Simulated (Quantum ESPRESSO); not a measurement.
Run report: Ge, single-point calculation

The run: single-point calculation of Ge (I4₁/amd, 2 atoms in the cell). Method and program: Kohn-Sham DFT of a periodic cell, PBEsol, PseudoDojo 0.4.1 SR PBEsol standard, no spin polarisation (Quantum ESPRESSO 7.5).

The structure derives from a Materials Project entry. The volume is scaled by 1.04.

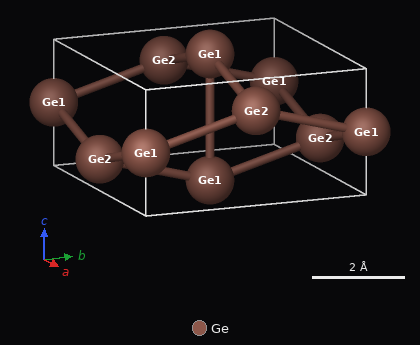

Figure 1. The structure as given in the input (ball-and-stick view of the cell 2 times as large as that of the calculation, set on its symmetry axes, seen slightly off an axis; atoms are numbered from 1 in the order of the input).

**Input file**
```
&CONTROL
  calculation = 'scf'
  prefix = 'pwscf'
  outdir = './tmp'
  pseudo_dir = './pseudo'
  tprnfor = .true.
  tstress = .true.
  disk_io = 'nowf'
/
&SYSTEM
  ibrav = 0
  nat = 2
  ntyp = 1
  ecutwfc = 78
  nbnd = 21
  occupations = 'smearing'
  smearing = 'fd'
  degauss = 0.00367493
/
&ELECTRONS
  conv_thr = 4d-10
  electron_maxstep = 120
  mixing_beta = 0.5
/
ATOMIC_SPECIES
Ge    72.6300 Ge.upf
CELL_PARAMETERS angstrom
  -2.6083684688    2.6083684688    1.4158017605
   2.6083684688   -2.6083684688    1.4158017605
   2.6083684688    2.6083684688   -1.4158017605
ATOMIC_POSITIONS crystal
Ge     0.5000000000    0.5000000000    0.0000000000
Ge     0.2500000000    0.7500000000    0.5000000000
K_POINTS automatic
11 11 11 0 0 0
```

Launched with:
```bash
OMP_NUM_THREADS=1 pw.x -in pw.in > pw.out
```

**Output**
```
This program is part of the open-source Quantum ESPRESSO suite
     for quantum simulation of materials; please cite
         "P. Giannozzi et al., J. Phys.:Condens. Matter 21 395502 (2009);
         "P. Giannozzi et al., J. Phys.:Condens. Matter 29 465901 (2017);
         "P. Giannozzi et al., J. Chem. Phys. 152 154105 (2020);
          URL
     in publications or presentations arising from this work. More details at

     Message from routine setup:
     using ibrav=0 with symmetry is DISCOURAGED, use correct ibrav instead

     G-vector sticks info
     --------------------
     sticks:   dense  smooth     PW     G-vecs:    dense   smooth      PW
     Sum         917     917    289                24151    24151    4269

     Using Slab Decomposition

     bravais-lattice index     =            0
     lattice parameter (alat)  =       7.4666  a.u.
     unit-cell volume          =     260.0141 (a.u.)^3
     number of atoms/cell      =            2
     number of atomic types    =            1
     number of electrons       =        28.00
     number of Kohn-Sham states=           21
     kinetic-energy cutoff     =      78.0000  Ry
     charge density cutoff     =     312.0000  Ry
     scf convergence threshold =      4.0E-10
     mixing beta               =       0.5000
     number of iterations used =            8  plain     mixing
     Exchange-correlation= PBESOL
                           (   1   4  10   8   0   0   0)

     celldm(1)=   7.466611  celldm(2)=   0.000000  celldm(3)=   0.000000
     celldm(4)=   0.000000  celldm(5)=   0.000000  celldm(6)=   0.000000

     crystal axes: (cart. coord. in units of alat)
               a(1) = (  -0.660153   0.660153   0.358326 )
               a(2) = (   0.660153  -0.660153   0.358326 )
               a(3) = (   0.660153   0.660153  -0.358326 )

     reciprocal axes: (cart. coord. in units 2 pi/alat)
               b(1) = ( -0.000000  0.757401  1.395379 )
               b(2) = (  0.757401 -0.000000  1.395379 )
               b(3) = (  0.757401  0.757401  0.000000 )

     PseudoPot. # 1 for Ge read from file:
     Ge.upf
     Pseudo is Norm-conserving + core correction, Zval = 14.0
     Generated using ONCVPSP code by D. R. Hamann
     Using radial grid of 1560 points,  6 beta functions with:
                l(1) =   0
                l(2) =   0
                l(3) =   1
                l(4) =   1
                l(5) =   2
                l(6) =   2

     atomic species   valence    mass     pseudopotential
     Ge               14.00    72.63000     Ge( 1.00)

     16 Sym. Ops., with inversion, found ( 8 have fractional translation)

   Cartesian axes

     site n.     atom                  positions (alat units)
         1        Ge     tau(   1) = (   0.0000000   0.0000000   0.3583256  )
         2        Ge     tau(   2) = (   0.6601526   0.0000000   0.1791628  )

     number of k points=   126  Fermi-Dirac smearing, width (Ry)=  0.0037

     Number of k-points >= 100: set verbosity='high' to print them.

     Dense  grid:    24151 G-vectors     FFT dimensions: (  48,  48,  48)

     Initial potential from superposition of free atoms

     starting charge      27.9985, renormalised to      28.0000
     Starting wfcs are   18 randomized atomic wfcs +    3 random wfcs

     Self-consistent Calculation

     iteration #  1     ecut=    78.00 Ry     beta= 0.50
     Davidson diagonalization with overlap
     ethr =  1.00E-02,  avg # of iterations =  3.5

     Threshold (ethr) on eigenvalues was too large:
     Diagonalizing with lowered threshold

     Davidson diagonalization with overlap
     ethr =  2.72E-05,  avg # of iterations =  5.7

     total energy              =    -356.78127499 Ry
     estimated scf accuracy    <       0.00776763 Ry

     iteration #  2     ecut=    78.00 Ry     beta= 0.50
     Davidson diagonalization with overlap
     ethr =  2.77E-05,  avg # of iterations =  1.0

     total energy              =    -356.78160239 Ry
     estimated scf accuracy    <       0.00121855 Ry

     iteration #  3     ecut=    78.00 Ry     beta= 0.50
     Davidson diagonalization with overlap
     ethr =  4.35E-06,  avg # of iterations =  2.2

     total energy              =    -356.78170331 Ry
     estimated scf accuracy    <       0.00009073 Ry

     iteration #  4     ecut=    78.00 Ry     beta= 0.50
     Davidson diagonalization with overlap
     ethr =  3.24E-07,  avg # of iterations =  2.1

     total energy              =    -356.78171193 Ry
     estimated scf accuracy    <       0.00000578 Ry

     iteration #  5     ecut=    78.00 Ry     beta= 0.50
     Davidson diagonalization with overlap
     ethr =  2.06E-08,  avg # of iterations =  2.0

     total energy              =    -356.78171271 Ry
     estimated scf accuracy    <       0.00000011 Ry

     iteration #  6     ecut=    78.00 Ry     beta= 0.50
     Davidson diagonalization with overlap
     ethr =  4.06E-10,  avg # of iterations =  3.0

     total energy              =    -356.78171278 Ry
     estimated scf accuracy    <       0.00000007 Ry

     iteration #  7     ecut=    78.00 Ry     beta= 0.50
     Davidson diagonalization with overlap
     ethr =  2.44E-10,  avg # of iterations =  2.0

     total energy              =    -356.78171279 Ry
     estimated scf accuracy    <          3.3E-09 Ry

     iteration #  8     ecut=    78.00 Ry     beta= 0.50
     Davidson diagonalization with overlap
     ethr =  1.19E-11,  avg # of iterations =  1.8

     End of self-consistent calculation

     Number of k-points >= 100: set verbosity='high' to print the bands.

     the Fermi energy is    11.5899 ev

!    total energy              =    -356.78171279 Ry
     estimated scf accuracy    <          3.5E-10 Ry
     smearing contrib. (-TS)   =      -0.00057278 Ry
     internal energy E=F+TS    =    -356.78114001 Ry

     The total energy is F=E-TS. E is the sum of the following terms:
     one-electron contribution =    -141.05174862 Ry
     hartree contribution      =      91.77946631 Ry
     xc contribution           =     -86.33648517 Ry
     ewald contribution        =    -221.17237254 Ry

     convergence has been achieved in   8 iterations

     Forces acting on atoms (cartesian axes, Ry/au):

     atom    1 type  1   force =    -0.00000000    0.00000000    0.00000000
     atom    2 type  1   force =     0.00000000   -0.00000000   -0.00000000

     Total force =     0.000000     Total SCF correction =     0.000000

     Computing stress (Cartesian axis) and pressure

          total   stress  (Ry/bohr**3)                   (kbar)     P=      -33.47
  -0.00021882   0.00000000  -0.00000000          -32.19        0.00       -0.00
   0.00000000  -0.00021882   0.00000000            0.00      -32.19        0.00
  -0.00000000   0.00000000  -0.00024485           -0.00        0.00      -36.02

=------------------------------------------------------------------------------=
   JOB DONE.
=------------------------------------------------------------------------------=
```

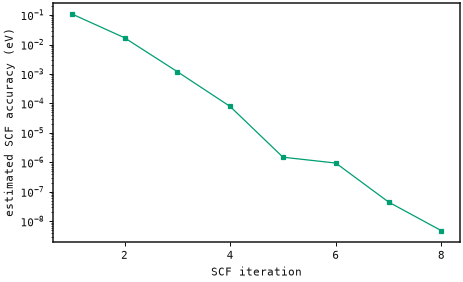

Figure 2. Convergence of the self-consistent field: estimated SCF accuracy against the iteration. The field takes 8 iterations in all.

**Results in brief**

```tsv
quantity	value
outcome	converged
space group (tolerance 0.01 Å)	I4₁/amd (141)
electrons treated	28
free energy	−4854.2625 eV
Fermi energy	11.590 eV
gap on the k-point mesh	none (metallic)
pressure	−3.35 GPa
largest force (length of the vector)	under 0.001 eV/Å
hardware	1 thread of AMD EPYC (Zen 5), 16 GiB of memory available, shared host
wall time	59 s
peak memory	0.18 GiB
```
